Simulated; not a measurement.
Geometry relaxation of Ga$_{12}$H$_{8}$CN$_{12}$Cl$_{2}$O$_{2}$ (part 5 of 5)

The same run, continued: Ga$_{12}$H$_{8}$CN$_{12}$Cl$_{2}$O$_{2}$ (slab, 37 atoms in the cell); DFT PBE+D3(BJ), scalar-relativistic, plane waves, PAW, no spin polarisation; cutoff 420 eV, 3×3×1 k-mesh, Gaussian smearing of 0.05 eV. The structure derives from an entry of the Crystallography Open Database. The input holds or restrains some coordinates. Forces given for the steps count only the free coordinates. It belongs to a series of runs on one base structure; here: 1 HCOOH a cell, upright, over a top H site.

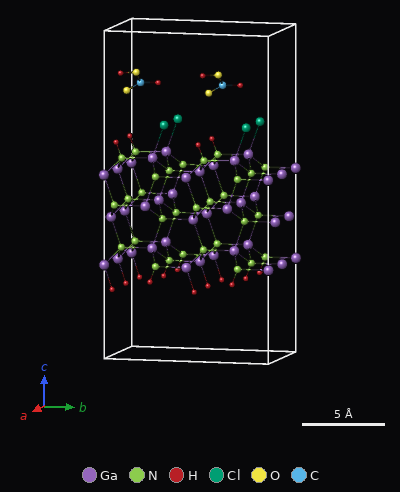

Fig. 1: The geometry at step 33 of the log (ball-and-stick view of the 1 × 2 repeat of the cell, with the vacuum cut short, seen slightly off an axis).

## Results in brief

```csv
quantity,value
outcome,converged under the restraints of the input
electrons treated,254
free energy,−53695.0424 eV
"work function, top face",5.01 eV
"work function, bottom face",4.28 eV
Fermi energy,0.370 eV
gap on the k-point mesh,2.14 eV
final volume,1028.14 Å³
work function (upper face),5.01 eV
"largest force (length of the vector) at the end, held atoms and coordinates included",1.115 eV/Å
hardware,"4 threads of Arm Neoverse V2, 24 GiB of memory available, shared host"
wall time,17 min (CPU time 67 min)
peak memory,3.5 GiB
```
